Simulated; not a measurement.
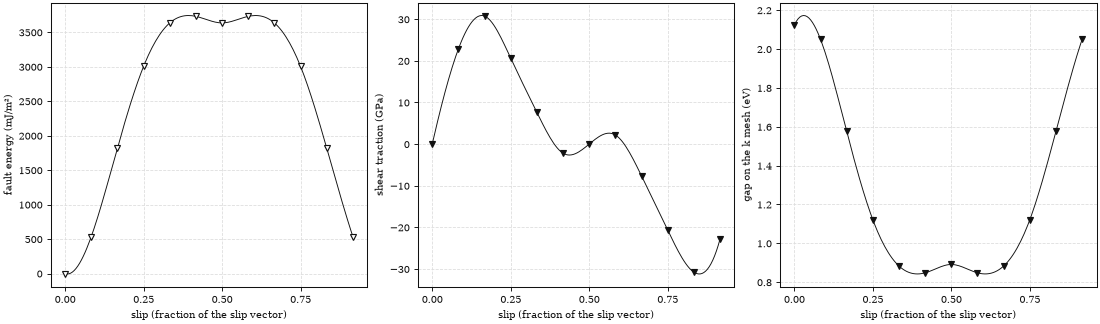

The figure shows the fault energy, shear traction and gap on the k mesh against slip for TiO₂, space group I4_1/amd (No. 141).

Starting cell:
```xyz
12
Lattice="-3.7992 0.0000 0.0000 0.0000 -3.7992 0.0000 0.0000 0.0000 9.6969" Properties=species:S:1:pos:R:3 pbc="T T T"
Ti    0.0000   -3.7992    6.0606
Ti   -1.8996   -1.8996    1.2121
Ti   -1.8996    0.0000    3.6363
Ti    0.0000   -1.8996    8.4848
O     0.0000    0.0000    8.0630
O    -1.8996   -1.8996    3.2146
O    -1.8996    0.0000    5.6388
O     0.0000   -1.8996    0.7904
O    -1.8996    0.0000    1.6339
O     0.0000   -1.8996    6.4823
O     0.0000    0.0000    4.0581
O    -1.8996   -1.8996    8.9065
```

Computed with an electronic-structure code: rigid slide of a crystal across a plane by tilting cell vector c, one fault a cell, unrelaxed, by plane-wave density functional theory with PAW datasets, free energies less that of the undisturbed cell; scalar-relativistic. Level: PBE, no spin polarisation.

wave cutoff 420 eV; k mesh 7×7×3; occupations Gaussian; smearing width 0.05 eV; k shift (0, 0, 0) (mesh steps); start relaxed; height of the cut 0 (fraction of cell vector c); slip vector (1, -1) (multiples of cell vectors a and b).

The points at slip 0.5833, 0.6667, 0.75, 0.8333 and 0.9167 follow from computed ones by symmetry.

How high is the barrier to slip, and is there a metastable fault?

Answer. The highest fault energy among the points, a lower bound to the barrier to rigid slip along this vector, is 3730 mJ/m² at slip 0.417; a local minimum of 3640 mJ/m² at slip 0.5 lies on this line, which needn't make it a metastable fault.

What does the shear traction do across the range?

Answer. It goes from 0.00 GPa at slip 0.0000 to −22.85 GPa at 0.9167, not monotonically, with a high of 30.76 GPa at 0.1667 and a low of −30.76 GPa at 0.8333.

Keep in mind: odd k mesh can miss points on the zone edge.

Run times: 7 of the runs behind this (PBE single point; inputs of 12 atoms) took 4.7 to 29 s of wall time each (median 21 s), on 2 threads of Arm Neoverse V2. Launch command: `dft run input.yaml --threads 2 --pin off --max-ram 5120MiB --backend cpu --events-out ev --progress --plain --runs-dir out`. The hosts were shared, so the times are rough. The program was a development build.
